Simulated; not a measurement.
# Band-structure calculation, with input and output: Be (part 2 of 2)

Be (Im-3m, 1 atom in the cell); DFT, PBEsol, PAW with the program's default frozen-core files, scalar-relativistic, no spin polarisation; cutoff 420 eV, 23×23×23 k-mesh, Fermi–Dirac smearing of 0.03 eV. The structure derives from a Materials Project entry. It belongs to a series of runs on one base structure; here: PAW files in place of LAPW.

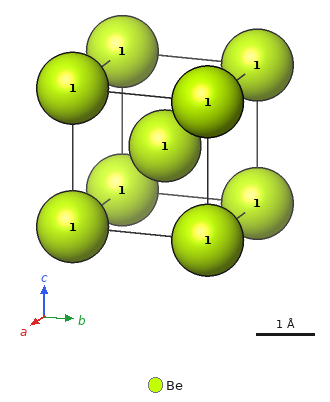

Figure 1. The structure as given in the input (spheres-only view of the cell 2 times as large as that of the calculation, set on its symmetry axes, seen slightly off an axis; atoms are numbered from 1 in the order of the input).

**File pdos.tsv, continued**
```
-13.400000	0.000000e0
-13.200000	0.000000e0
-13.000000	0.000000e0
-12.800000	0.000000e0
-12.600000	0.000000e0
-12.400000	0.000000e0
-12.200000	1.344964e-2
-12.000000	4.060730e-2
-11.800000	5.588949e-2
-11.600000	6.734584e-2
-11.400000	7.686104e-2
-11.200000	8.587641e-2
-11.000000	9.334194e-2
-10.800000	1.003908e-1
-10.600000	1.074705e-1
-10.400000	1.129835e-1
-10.200000	1.191129e-1
-10.000000	1.247754e-1
-9.800000	1.294341e-1
-9.600000	1.345554e-1
-9.400000	1.396005e-1
-9.200000	1.436142e-1
-9.000000	1.477318e-1
-8.800000	1.520430e-1
-8.600000	1.559870e-1
-8.400000	1.591620e-1
-8.200000	1.624428e-1
-8.000000	1.657348e-1
-7.800000	1.687810e-1
-7.600000	1.709816e-1
-7.400000	1.730317e-1
-7.200000	1.749113e-1
-7.000000	1.766005e-1
-6.800000	1.774990e-1
-6.600000	1.776436e-1
-6.400000	1.772819e-1
-6.200000	1.764044e-1
-6.000000	1.748162e-1
-5.800000	1.719933e-1
-5.600000	1.676117e-1
-5.400000	1.620026e-1
-5.200000	1.535300e-1
-5.000000	1.418815e-1
-4.800000	1.298325e-1
-4.600000	1.193917e-1
-4.400000	1.090622e-1
-4.200000	9.832462e-2
-4.000000	8.855216e-2
-3.800000	7.965343e-2
-3.600000	7.135957e-2
-3.400000	6.320271e-2
-3.200000	5.542096e-2
-3.000000	4.833138e-2
-2.800000	4.204460e-2
-2.600000	3.656438e-2
-2.400000	3.152691e-2
-2.200000	2.699179e-2
-2.000000	2.307750e-2
-1.800000	1.964568e-2
-1.600000	1.657937e-2
-1.400000	1.446405e-2
-1.200000	1.270151e-2
-1.000000	1.096801e-2
-0.800000	1.007357e-2
-0.600000	9.464756e-3
-0.400000	1.010977e-2
-0.200000	1.213927e-2
0.000000	1.775898e-2
0.200000	2.966900e-2
0.400000	1.489958e-1
0.600000	2.948262e-1
0.800000	2.081998e-1
1.000000	1.663460e-1
1.200000	1.398406e-1
1.400000	1.178607e-1
1.600000	1.005484e-1
1.800000	8.589335e-2
2.000000	7.476086e-2
2.200000	6.374167e-2
2.400000	5.530840e-2
2.600000	4.823448e-2
2.800000	4.142083e-2
3.000000	3.603949e-2
3.200000	3.135532e-2
3.400000	2.713051e-2
3.600000	2.359434e-2
3.800000	2.069830e-2
4.000000	1.915485e-2
4.200000	2.301733e-2
4.400000	2.719393e-2
4.600000	3.361191e-2
4.800000	4.041429e-2
5.000000	4.885038e-2
5.200000	6.237634e-2
5.400000	8.545591e-2
5.600000	1.093115e-1
5.800000	9.649996e-2
6.000000	8.134611e-2
6.200000	7.148235e-2
6.400000	6.232825e-2
6.600000	5.417316e-2
6.800000	4.681072e-2
7.000000	4.103322e-2
7.200000	3.613818e-2
7.400000	3.177351e-2
7.600000	2.785902e-2
7.800000	2.443916e-2
8.000000	2.162659e-2
```

**File populations.tsv**
```
# site	symbol	l	j	q
# orbitals = lowdin
# n_electrons = 2.000000
# spilling = 0.382333
0	Be	0_2S	-	1.235335
```

**File rho_z.tsv**
```
# z_ang	rho[e/angstrom^3]
# format = dft-planar-average/11
# lattice	-1.253120951	1.253120951	1.253120951
# lattice	1.253120951	-1.253120951	1.253120951
# lattice	1.253120951	1.253120951	-1.253120951
# sites	1
# site	4	0.000000000	0.000000000	0.000000000
0.000000	2.425565e-1
0.144698	2.443463e-1
0.289396	2.488338e-1
0.434094	2.539643e-1
0.578792	2.578272e-1
0.723490	2.596776e-1
0.868188	2.599900e-1
1.012886	2.597727e-1
1.157584	2.597727e-1
1.302281	2.599900e-1
1.446979	2.596776e-1
1.591677	2.578272e-1
1.736375	2.539643e-1
1.881073	2.488338e-1
2.025771	2.443463e-1
```

**File v_z.tsv**
```
# z_ang	v_es[eV]	v_tot[eV]
# format = dft-planar-average/11
# xc	pbesol
# density_cutoff_ev	1680
# datasets	Be=:simpson_from_first_knot:soft:shift=-187476
# lattice	-1.253120951	1.253120951	1.253120951
# lattice	1.253120951	-1.253120951	1.253120951
# lattice	1.253120951	1.253120951	-1.253120951
# sites	1
# site	4	0.000000000	0.000000000	0.000000000
0.000000	-5.281654e0	-1.656942e1
0.144698	-4.713717e0	-1.594217e1
0.289396	-3.155340e0	-1.418655e1
0.434094	-9.488821e-1	-1.170915e1
0.578792	1.522838e0	-9.059591e0
0.723490	3.813295e0	-6.725238e0
0.868188	5.402019e0	-5.125001e0
1.012886	6.069274e0	-4.433593e0
1.157584	6.069274e0	-4.433593e0
1.302281	5.402019e0	-5.125001e0
1.446979	3.813295e0	-6.725238e0
1.591677	1.522838e0	-9.059591e0
1.736375	-9.488821e-1	-1.170915e1
1.881073	-3.155340e0	-1.418655e1
2.025771	-4.713717e0	-1.594217e1
```

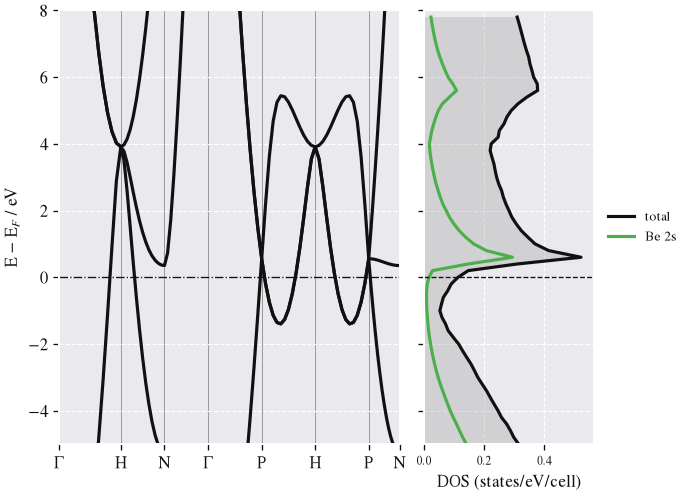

Figure 2. Band structure along Γ–H–N–Γ–P–H–P–N and density of states (projected on Löwdin-orthogonalised atomic shells), with energies from the Fermi level. Bands cross the Fermi level: a metal at this level of theory.

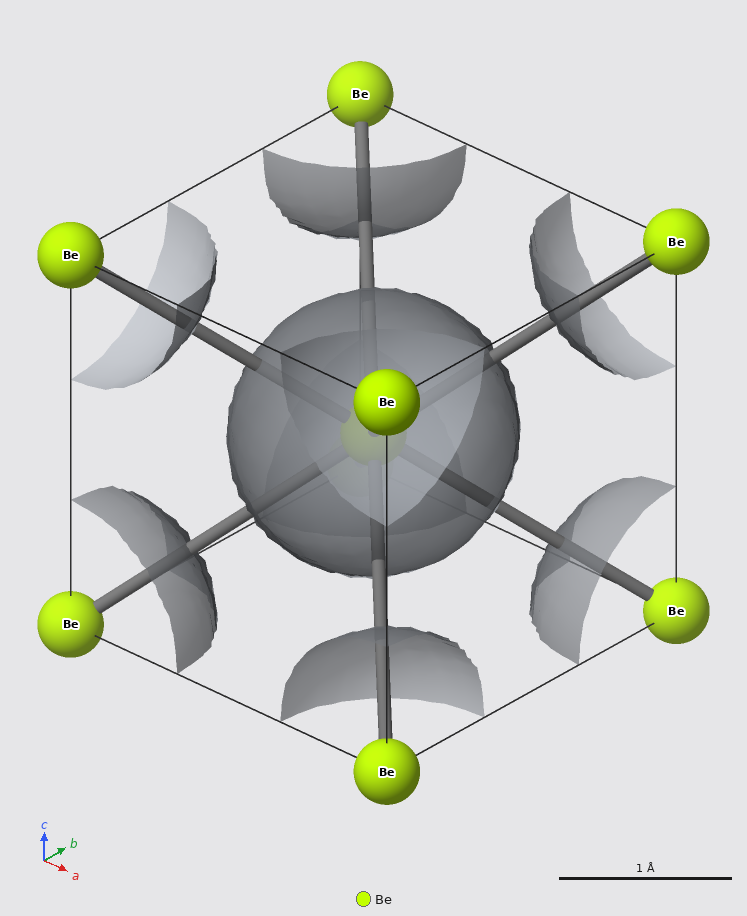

Figure 3. Isosurface of the ELF at 0.5 (grey), seen at an oblique angle. Core shells and regions of very low density are left out. Sticks mark near contacts. The outline is the cell set on symmetry axes. Along the contacts the grid gives the following. The fields are those of the smooth PAW valence density.

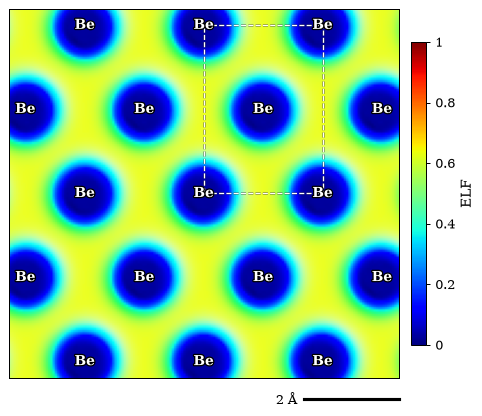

Figure 4. ELF on the (011) plane of the conventional cell. Atoms in the plane: Be. Be–Be (2.17 Å): the ELF is about 0.60 at the midpoint (nearly free electrons, as in a simple metal). The ELF has a maximum of about 0.60 in the space between the atoms.

The run was set up as follows.

**Input**
```yaml
crystal:
  lattice:
    - [-1.2531209513, 1.2531209513, 1.2531209513]
    - [1.2531209513, -1.2531209513, 1.2531209513]
    - [1.2531209513, 1.2531209513, -1.2531209513]
  atoms:
    - { symbol: Be, position: [0.0, 0.0, 0.0] }
kpoints:
  mp_grid: { grid: [23, 23, 23] }
  band_path:
    path:
      - [0.0, 0.0, 0.0]
      - [0.5, -0.5, 0.5]
      - [0.0, 0.0, 0.5]
      - [0.0, 0.0, 0.0]
      - [0.25, 0.25, 0.25]
      - [0.5, -0.5, 0.5]
      - [0.25, 0.25, 0.25]
      - [0.0, 0.0, 0.5]
    npoints: 14
scf:
  occupations: { method: fermi_dirac, width: 0.03 }
hamiltonian:
  xc: pbesol
  pseudopotentials: { kind: paw }
output:
  forces: true
  stress: true
  eigenvalues: true
  efg: { contact_densities: true }
  populations: true
  bader: true
  dos: { projected: true, de: 0.2, e_range: [-14, 8] }
  write_density: true
  write_potential: true
  elf: true
  volumetric_format: npy
```

Launched with:
```bash
dft run input.yaml --threads 1 --pin off --max-ram 3072MiB --backend cpu --events-out ev --progress --plain --runs-dir out
```

**Results in brief**

| quantity | value |
| --- | --- |
| outcome | converged |
| space group (tolerance 0.01 Å) | Im-3m (229) |
| electrons treated | 2 |
| free energy | −90.2503 eV |
| Fermi energy | 9.042 eV |
| pressure | −1.97 GPa |
| field gradient V_zz (10²¹ V/m²) | zero at all sites |
| electronic character | metal |
| largest force (length of the vector) | under 0.001 eV/Å |
| hardware | 1 thread of Intel Xeon (Sapphire Rapids), 64 GiB of memory available, shared host |
| wall time | 14 s |
| peak memory | 0.33 GiB |
